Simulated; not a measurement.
Si: space group I4/mmm (No. 139), a = 6.651 Å, b = 6.651 Å, c = 3.845 Å, α = 90.00°, β = 90.00°, γ = 90.00°. Geometry: the structure of a calculation's input, shown in its standard cell. Forms under 0.4 % of the area are left out.

> Estimate the growth shape by the BFDH rule (face distance proportional to 1/d, absences counted).

The forms computed, by share of the surface:

```json
{"form": "{110}", "faces": "4", "d (Å)": "4.703", "share of area (%)": "63.8"}
{"form": "{101}", "faces": "8", "d (Å)": "3.329", "share of area (%)": "36.2"}
```

Widths along a, b and c stand as 1.00 : 1.00 : 1.15.

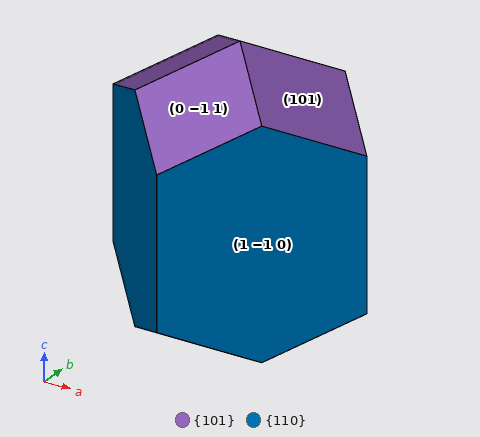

The computed shape, faces indexed. The rule is geometric and ignores bonding and growth conditions.

Timing: the PBE single point behind this (16 atoms in its input) took 5.4 s (wall time) on 4 threads (processor not recorded). The program was a development build.
